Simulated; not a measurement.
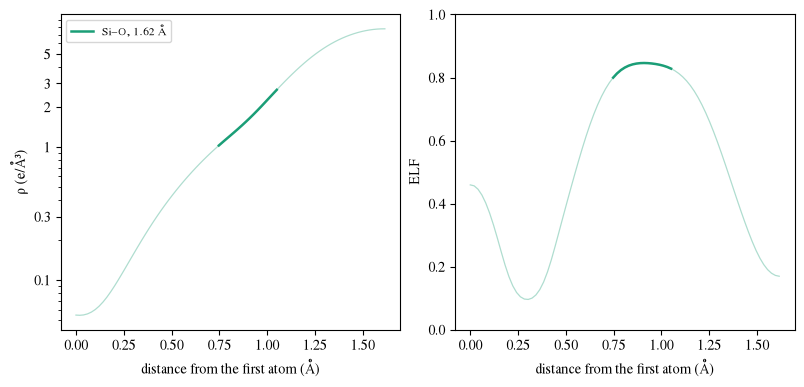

The picture shows: SiO₂. Valence charge density (pseudo) and electron localisation function along straight lines between neighbouring atoms. Thin, pale parts lie inside the atomic spheres.

Space group C222₁ (the run itself found P21); a cell that goes back to a database of computed crystals (as listed there, or changed since), not necessarily the ambient phase.

All numbers below come from Kohn-Sham DFT of a periodic cell, PBE, built-in PAW.

The density is the valence pseudo-density of a PAW calculation; it isn't the true density close to the nuclei.

What can be read from the curves?

Answer. Si–O (1.62 Å): ρ at the midpoint is about 1.2 e/Å³; the ELF peaks at about 0.85 between the atoms: a polar covalent bond.

Time and hardware: the PBE cell relaxation behind this (12 atoms in its input) took 84 s on 4 threads of Intel Xeon 6975P-C (Granite Rapids), with a peak memory of 0.72 GiB. The host was shared, and the program was a development build.
